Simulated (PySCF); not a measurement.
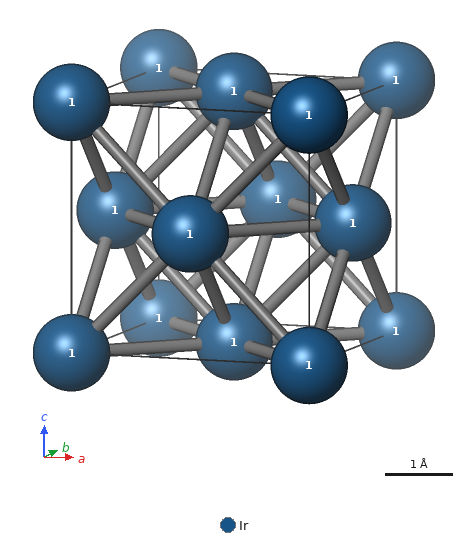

*The structure as given in the input (ball-and-stick view of the cell 4 times as large as that of the calculation, set on its symmetry axes, seen slightly off an axis; atoms are numbered from 1 in the order of the input). An atom can appear more than once, as a periodic image.*

Converge calculation of Ir

The run: converge calculation of Ir (1 atom in the cell). Method and program: Kohn-Sham DFT of a periodic cell in Gaussian orbitals, PBE, TZV2P-MOLOPT-GGA/GTH-GGA (UZH), no spin polarisation (PySCF 2.14.0).

The structure derives from an entry of the Crystallography Open Database. It belongs to a series of runs on one base structure; here: basis = TZV2P-MOLOPT-GGA/GTH-GGA (UZH).

## Input
```python
import json
import numpy as np
from pyscf.pbc import gto, scf, dft, df

cell = gto.Cell()
cell.a = '''
  0.0000000000    1.9156000000    1.9156000000
  1.9156000000    0.0000000000    1.9156000000
  1.9156000000    1.9156000000    0.0000000000'''
cell.atom = '''
Ir   0.0000000000    0.0000000000    0.0000000000'''
cell.unit = 'A'
cell.basis = 'TZV2P-MOLOPT-GGA-GTH-q17'
cell.pseudo = 'GTH-GGA-q17'
cell.ke_cutoff = 103  # hartree
cell.exp_to_discard = 0.02
cell.precision = 1e-08
cell.space_group_symmetry = True
cell.symmorphic = False
cell.max_memory = 2940  # MB
cell.verbose = 4
cell.build()

res = {}
kpts = cell.make_kpts([4, 4, 4], space_group_symmetry=True, time_reversal_symmetry=True)
cell.space_group_symmetry = False  # the mesh holds the operations; no search on the supercells of the integral code
mf = dft.KRKS(cell, kpts, xc='pbe')
mf = mf.multigrid_numint()
mf = mf.smearing(sigma=0.00183747, method='fermi')  # hartree
mf.conv_tol = 1e-07
mf.max_cycle = 60

mf.kernel()
res.update(converged=bool(mf.converged), e_tot=mf.e_tot, nelec=cell.nelectron, nao=cell.nao, mesh=list(map(int, cell.mesh)), a=cell.lattice_vectors().tolist(), coords=cell.atom_coords().tolist(),
           mo_energy=[np.real(x).tolist() for x in mf.mo_energy], mo_occ=[np.real(x).tolist() for x in mf.mo_occ])
res.update(e_free=mf.e_free, e_zero=mf.e_zero)
res.update(kpts=kpts.kpts_scaled_ibz.tolist(), weights=kpts.weights_ibz.tolist())
res['parts'] = {k: float(np.real(v)) for k, v in mf.scf_summary.items() if np.isscalar(v)}
json.dump(res, open('results.json', 'w'))
if not mf.converged:
    raise SystemExit('SCF not converged')

print('levels (eV)')
for i, kp in enumerate(res['kpts'][:40]):
    print('k %7.4f %7.4f %7.4f  ' % tuple(kp), ' '.join('%.3f' % (x * 27.211386) for x in res['mo_energy'][i][:14]))

mf = mf.to_khf()  # unfold to the whole mesh
kpts = mf.kpts
# Mulliken populations
dm, s = np.asarray(mf.make_rdm1()), np.asarray(mf.get_ovlp())
sites = cell.aoslice_by_atom()[:, 2:]
tot = np.einsum('kij,kji->i', dm, s).real / len(kpts)
res['mulliken'] = [cell.atom_charge(i) - tot[a0:a1].sum() for i, (a0, a1) in enumerate(sites)]
print('Mulliken charges', np.round(res['mulliken'], 5))
res['meta_lowdin'] = mf.mulliken_meta()[1].tolist()
res['done'] = True
json.dump(res, open('results.json', 'w'))
```

Machine: 2 threads of AMD EPYC (Zen 5), 16 GiB of memory available, shared host.

Launch command:
```bash
OMP_NUM_THREADS=2 python -u run.py > log
```

## The program's output
```
UserWarning: Electron number 17 and spin 0 are not consistent in cell

  warnings.warn('Electron number %d and spin %d are not consistent '
Discarded 0 diffused primitive functions, 0 contracted functions

PySCF version 2.14.0

[INPUT] verbose = 4
[INPUT] num. atoms = 1
[INPUT] num. electrons = 17
[INPUT] charge = 0
[INPUT] spin (= nelec alpha-beta = 2S) = 0
[INPUT] symmetry False subgroup None
[INPUT] Mole.unit = A
[INPUT] Symbol           X                Y                Z      unit          X                Y                Z       unit  Magmom
[INPUT]  1 Ir     0.000000000000   0.000000000000   0.000000000000 AA    0.000000000000   0.000000000000   0.000000000000 Bohr   0.0

nuclear repulsion = -91.5082882225637
number of shells = 4
number of NR pGTOs = 96
number of NR cGTOs = 42
basis = TZV2P-MOLOPT-GGA-GTH-q17
ecp = {}
lattice vectors  a1 [0.000000000, 3.619959364, 3.619959364]
                 a2 [3.619959364, 0.000000000, 3.619959364]
                 a3 [3.619959364, 3.619959364, 0.000000000]
dimension = 3
low_dim_ft_type = None
Cell volume = 94.8727
exp_to_discard = 0.02
rcut = 21.05182123884562 (nimgs = [6 6 6])
precision = 1e-08
pseudo = GTH-GGA-q17
ke_cutoff = 103
    = [25 25 25] mesh (15625 PWs)
[Cell] Point group symbol:  m-3m
time reversal: False
k-points in IBZ                         weights
  0:  0.000000,  0.000000,  0.000000    1/64
  1:  0.500000,  0.500000,  0.000000    3/64
  2:  0.500000,  0.500000,  0.500000    4/64
  3:  0.750000,  0.500000,  0.250000    6/64
  4:  0.750000,  0.750000,  0.000000    6/64
  5:  0.750000,  0.750000,  0.250000    24/64
  6:  0.750000,  0.750000,  0.500000    12/64
  7:  0.750000,  0.750000,  0.750000    8/64

******** <class 'pyscf.pbc.scf.smearing.SmearingKsymAdaptedKRKS'> ********
method = SmearingKsymAdaptedKRKS
initial guess = minao
damping factor = 0
level_shift factor = 0
DIIS = <class 'pyscf.scf.diis.CDIIS'>
diis_start_cycle = 1
diis_space = 8
diis_damp = 0
SCF conv_tol = 1e-07
SCF conv_tol_grad = None
SCF max_cycles = 60
direct_scf = True
direct_scf_tol = 1e-13

******** PBC SCF flags ********
N kpts (BZ) = 64
N kpts (IBZ) = 8
Exchange divergence treatment (exxdiv) = ewald
    madelung (= occupied orbital energy shift) = 0.15831883775530192
    Total energy shift due to Ewald probe charge = -1/2 * Nelec*madelung = -1.34571012092
DF object = <pyscf.pbc.df.fft.FFTDF object>
XC functionals = pbe
small_rho_cutoff = 0
Uniform grid, mesh = [25 25 25]
Set gradient conv threshold to 0.000316228
nelec by numeric integration = 17.000000000000266
init E= -100.321135073212
    sigma = 0.00183747  Optimized mu = 0.708701919551  entropy = 0.399572377186
nelec by numeric integration = 16.999999999999996
    Total E(T) = -103.96160840658  Free energy = -103.962342608836  E0 = -103.961975507708
cycle= 1 E= -103.96160840658  delta_E= -3.64  |g|=  6.2  |ddm|= 17.6
    sigma = 0.00183747  Optimized mu = 1.19994575065  entropy = 0.0758124869746
nelec by numeric integration = 16.999999999999968
    Total E(T) = -104.125994113684  Free energy = -104.126133416854  E0 = -104.126063765269
cycle= 2 E= -104.125994113684  delta_E= -0.164  |g|= 6.16  |ddm|=   12
    sigma = 0.00183747  Optimized mu = 0.960210920496  entropy = 0.128674561511
nelec by numeric integration = 17.0
    Total E(T) = -105.184343590697  Free energy = -105.184580026344  E0 = -105.18446180852
cycle= 3 E= -105.184343590697  delta_E= -1.06  |g|= 0.135  |ddm|= 6.95
    sigma = 0.00183747  Optimized mu = 0.963241876807  entropy = 0.119351462529
nelec by numeric integration = 16.999999999999982
    Total E(T) = -105.185148593303  Free energy = -105.185367898035  E0 = -105.185258245669
cycle= 4 E= -105.185148593303  delta_E= -0.000805  |g|= 0.0518  |ddm|= 0.218
    sigma = 0.00183747  Optimized mu = 0.959938059221  entropy = 0.119360830279
nelec by numeric integration = 16.999999999999993
    Total E(T) = -105.185244363807  Free energy = -105.185463685752  E0 = -105.185354024779
cycle= 5 E= -105.185244363807  delta_E= -9.58e-05  |g|= 0.00302  |ddm|= 0.0502
    sigma = 0.00183747  Optimized mu = 0.959731610358  entropy = 0.119361786915
nelec by numeric integration = 17.0
    Total E(T) = -105.185244671691  Free energy = -105.185463995394  E0 = -105.185354333542
cycle= 6 E= -105.185244671691  delta_E= -3.08e-07  |g|= 4.49e-06  |ddm|= 0.00302
    sigma = 0.00183747  Optimized mu = 0.959731982121  entropy = 0.119361785108
nelec by numeric integration = 16.999999999999982
    Total E(T) = -105.185244671696  Free energy = -105.185463995396  E0 = -105.185354333546
cycle= 7 E= -105.185244671696  delta_E= -5.31e-12  |g|= 1.67e-07  |ddm|= 1.23e-05
    sigma = 0.00183747  Optimized mu = 0.959731971415  entropy = 0.119361785137
nelec by numeric integration = 16.999999999999996
    Total E(T) = -105.185244671696  Free energy = -105.185463995396  E0 = -105.185354333546
Extra cycle  E= -105.185244671696  delta_E= 1.42e-14  |g|= 3.38e-08  |ddm|= 5.6e-07
converged SCF energy = -105.185244671696
levels (eV)
k  0.0000  0.0000  0.0000   -66.343 -23.245 -23.245 -23.245 15.204 22.455 22.455 22.455 25.198 25.198 39.586 45.417 45.417 45.417
k  0.5000  0.5000  0.0000   -66.253 -24.022 -23.551 -23.551 18.358 18.931 27.288 27.929 27.929 27.949 37.419 37.697 37.697 53.862
k  0.5000  0.5000  0.5000   -66.275 -24.068 -23.361 -23.361 18.170 22.348 22.348 25.528 27.336 27.336 34.033 39.349 45.471 45.471
k  0.7500  0.5000  0.2500   -66.253 -23.790 -23.790 -23.558 20.001 21.417 21.417 24.525 27.933 34.638 35.533 35.533 39.987 51.801
k  0.7500  0.7500  0.0000   -66.298 -23.647 -23.399 -23.399 18.189 20.412 23.286 24.467 24.467 26.150 44.239 44.415 44.415 45.376
k  0.7500  0.7500  0.2500   -66.264 -23.930 -23.578 -23.456 19.372 20.711 22.629 24.375 27.497 30.373 34.591 41.455 42.620 46.184
k  0.7500  0.7500  0.5000   -66.275 -23.838 -23.596 -23.361 19.961 21.320 21.727 23.906 24.987 29.347 37.997 41.050 43.914 49.378
k  0.7500  0.7500  0.7500   -66.310 -23.665 -23.303 -23.303 17.412 21.906 22.896 22.896 25.354 25.354 39.716 42.539 50.456 50.456
Mulliken charges [-0.]
 ** Mulliken pop on meta-lowdin orthogonal AOs **
 ** Mulliken pop  **
pop of  0 Ir 5s           1.99083
pop of  0 Ir 6s           0.62513
pop of  0 Ir 7s           0.05758
pop of  0 Ir 8s           0.00679
pop of  0 Ir 5px          1.64148
pop of  0 Ir 5py          1.64148
pop of  0 Ir 5pz          1.64148
pop of  0 Ir 6px          0.48969
pop of  0 Ir 6py          0.48969
pop of  0 Ir 6pz          0.48969
pop of  0 Ir 7px          0.03447
pop of  0 Ir 7py          0.03447
pop of  0 Ir 7pz          0.03447
pop of  0 Ir 5dxy         1.42051
pop of  0 Ir 5dyz         1.42051
pop of  0 Ir 5dz^2        1.54659
pop of  0 Ir 5dxz         1.42051
pop of  0 Ir 5dx2-y2      1.54659
pop of  0 Ir 6dxy         0.02597
pop of  0 Ir 6dyz         0.02597
pop of  0 Ir 6dz^2        0.01748
pop of  0 Ir 6dxz         0.02597
pop of  0 Ir 6dx2-y2      0.01748
pop of  0 Ir 7dxy         0.00504
pop of  0 Ir 7dyz         0.00504
pop of  0 Ir 7dz^2        0.00643
pop of  0 Ir 7dxz         0.00504
pop of  0 Ir 7dx2-y2      0.00643
pop of  0 Ir 5f-3         0.01783
pop of  0 Ir 5f-2         0.02295
pop of  0 Ir 5f-1         0.01953
pop of  0 Ir 5f+0         0.01528
pop of  0 Ir 5f+1         0.01953
pop of  0 Ir 5f+2         0.02209
pop of  0 Ir 5f+3         0.01783
pop of  0 Ir 6f-3         0.02781
pop of  0 Ir 6f-2         0.04105
pop of  0 Ir 6f-1         0.02256
pop of  0 Ir 6f+0         0.03568
pop of  0 Ir 6f+1         0.02256
pop of  0 Ir 6f+2         0.01468
pop of  0 Ir 6f+3         0.02781
 ** Mulliken atomic charges  **
charge of    0Ir =     -0.00000
```

## Key numbers

- outcome: converged
- space group (tolerance 0.01 Å): Fm-3m (225)
- electrons treated: 17
- free energy: −2862.2423 eV
- total energy: −2862.2363 eV
- Fermi energy: 26.116 eV
- gap on the k-point mesh: none (metallic)
- wall time: 29 s (CPU time 49 s)
- peak memory: 1 GiB

## Remarks

Points of doubt noted for this run: coarse mesh. Spin–orbit coupling is left out, which matters for Ir. The k-point mesh is coarse for a cell of this size, so the results may not be converged.
